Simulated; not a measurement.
**SnS: density, localisation and related maps**

Input

```
crystal:
  lattice:
    - [6.5071463552, 0.0, 0.0]
    - [0.0, -6.5071463552, 0.0]
    - [0.0, 0.0, -6.5071463552]
  atoms:
    - { symbol: Sn, position: [0.0, 1.0, 1.0] }
    - { symbol: Sn, position: [0.5, 0.5, 1.0] }
    - { symbol: Sn, position: [0.5, 1.0, 0.5] }
    - { symbol: Sn, position: [0.0, 0.5, 0.5] }
    - { symbol: S, position: [0.75, 0.75, 0.75] }
    - { symbol: S, position: [0.25, 0.25, 0.75] }
    - { symbol: S, position: [0.25, 0.75, 0.25] }
    - { symbol: S, position: [0.75, 0.25, 0.25] }
basis:
  ecutwfc: 420
kpoints:
  mp_grid: { grid: [6, 6, 6] }
hamiltonian:
  xc: pbe
  dispersion: d3bj
scf:
  occupations: { method: gaussian, width: 0.03 }
output:
  forces: true
  stress: true
  eigenvalues: true
  write_density: true
  write_potential: true
  elf: true
  volumetric_format: npy
```

Run with:

```sh
dft run input.yaml --threads 1 --pin off --max-ram 2560MiB --backend cpu --events-out ev --progress --plain --runs-dir out
```

Below, planes, directions and counts refer to the conventional cell (a = 6.51 Å, b = 6.51 Å, c = 6.51 Å, α = 90.00°, β = 90.00°, γ = 90.00°).

Space group F-43m; a structure from a database of computed crystals, not necessarily the ambient phase.

Computed with DFT PBE+D3(BJ), scalar-relativistic, plane waves, PAW.

The density is the valence pseudo-density of a PAW calculation; it isn't the true density close to the nuclei.

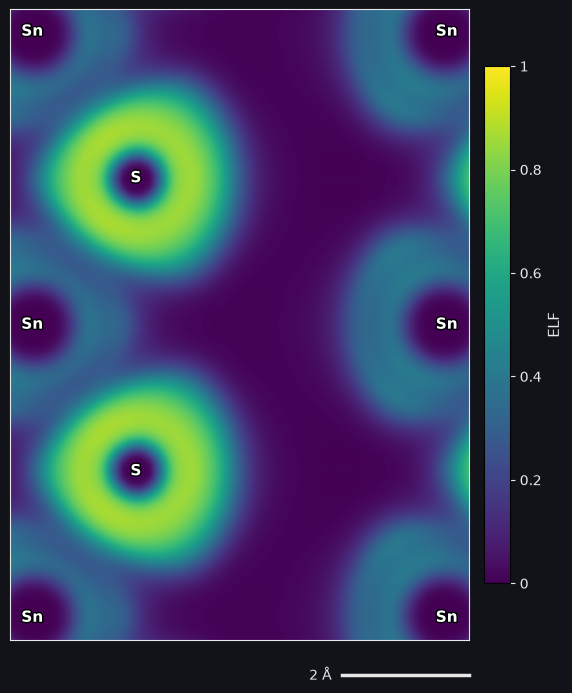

Figure 1. ELF on the (110) plane of the conventional cell.

What do the fields say about this system?

- Atoms in the plane: Sn and S.
- Sn–S (2.82 Å): the ELF peaks at about 0.85 in the valence shell of S, 0.8 Å from its nucleus, and drops to about 0.30 between the two atoms.

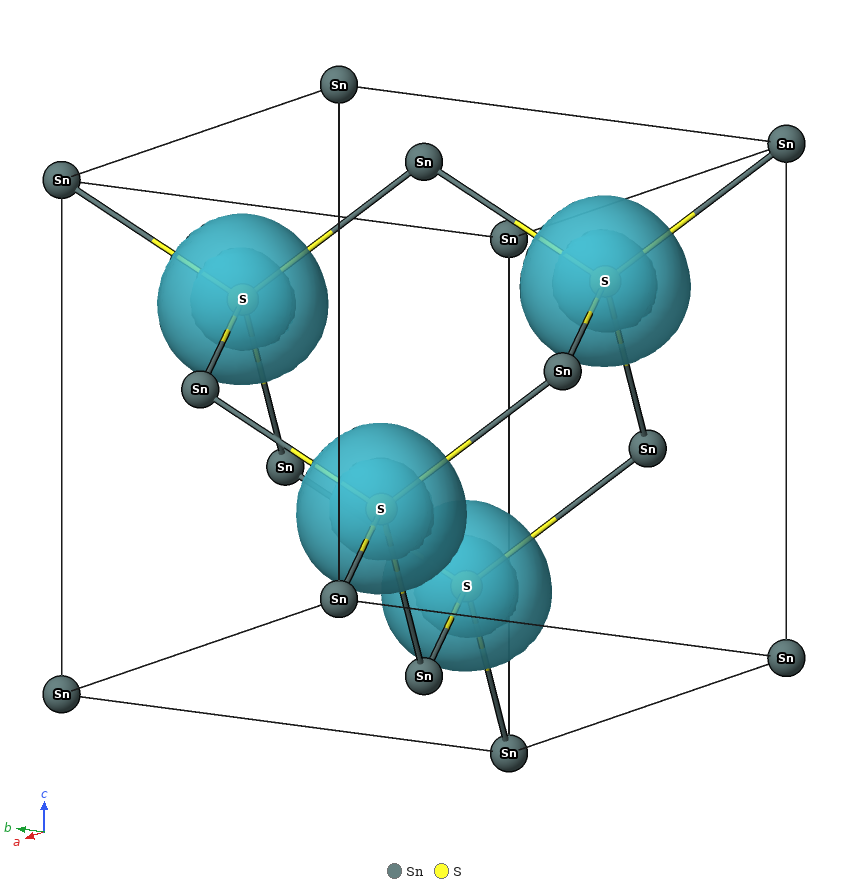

Figure 2. Isosurface of the electron localisation function at 0.8 (cyan), seen at an oblique angle. Only the valence region is drawn (cores and ρ < 0.01 e/Å³ removed). Sticks mark near contacts.

Identify the bonds, lone pairs and shells in this picture.

The surface consists of four regions wrapped around S (the valence shell of each), counted in one cell of 8 atoms. Regions shared between cells count once.

The PBE+D3(BJ) single point behind this (8 atoms in its input) took 24 s of wall time on one thread of Intel Xeon Platinum 8175M (Skylake/Cascade Lake), with a peak memory of 0.57 GiB. The host was shared, and the program was a development build.
